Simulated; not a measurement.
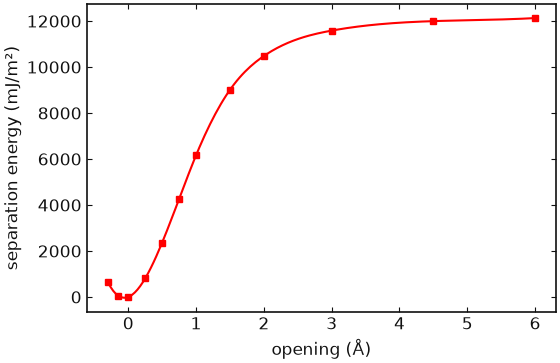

The plot gives the computed separation energy against opening for MgO, space group Fm-3m (No. 225).

The given structure:
```xyz
12
Lattice="2.1351 -2.1351 0.0000 2.1351 0.0000 -2.1351 8.5406 8.5406 8.5406" Properties=species:S:1:pos:R:3 pbc="T T T"
Mg    3.2027   -1.0676   -1.0676
Mg    7.4730    7.4730    7.4730
Mg    3.2027    1.0676    1.0676
Mg    7.4730    3.2027    3.2027
Mg    3.2027    3.2027    3.2027
Mg    7.4730    5.3379    5.3379
O     5.3379    1.0676    1.0676
O     1.0676    1.0676    1.0676
O     5.3379    3.2027    3.2027
O     9.6082    5.3379    5.3379
O     9.6082    3.2027    3.2027
O     9.6082    7.4730    7.4730
```

Calculation: rigid opening of a crystal across a plane by lengthening cell vector c along the normal, one cut a cell, unrelaxed, by plane-wave density functional theory with PAW datasets, free energies less that of the undisturbed cell; scalar-relativistic. Level: LDA, no spin polarisation.

```
          setting                          value
      wave cutoff                         420 eV
           k mesh                          9×9×2
      occupations                       Gaussian
   smearing width                        0.05 eV
          k shift         (0, 0, 0) (mesh steps)
            start                       as given
height of the cut  0 (fraction of cell vector c)
```

From this curve and the settings, what does the calculation give for the traction and gap on the k mesh at the same points?

The traction goes from −58 GPa at opening −0.30 Å to 1 GPa at 6.00 Å, not monotonically, with a high of 78 GPa at 0.75 Å. The gap on the k mesh is closed at 6 of the 12 points and is largest, 4.266 eV, at 0.00 Å.

| opening (Å) | traction (GPa) | gap on the k mesh (eV) |
| --- | --- | --- |
| −0.30 | −58 | 3.661 |
| −0.15 | −20 | 4.067 |
| 0.00 | 12 | 4.266 |
| 0.25 | 50 | 3.195 |
| 0.50 | 72 | 1.757 |
| 0.75 | 78 | 0.473 |
| 1.00 | 72 | 0.000 |
| 1.50 | 41 | 0.000 |
| 2.00 | 21 | 0.000 |
| 3.00 | 5 | 0.000 |
| 4.50 | 1 | 0.000 |
| 6.00 | 1 | 0.000 |

Caveats: gap closes along the scan on a mesh chosen for the insulator; no spin polarisation, a magnetic state may lie lower; odd k mesh can miss points on the zone edge; reference crystal is not relaxed.

Run times: 12 of the runs behind this (LDA single point; inputs of 12 atoms) took 5.3 to 20 s of wall time each (median 8.3 s), on 2 threads of Arm Neoverse V2. Launch command: `dft run input.yaml --threads 2 --pin off --max-ram 5120MiB --backend cpu --events-out ev --progress --plain --runs-dir out`. The hosts were shared, so the times are rough. The program was a development build.
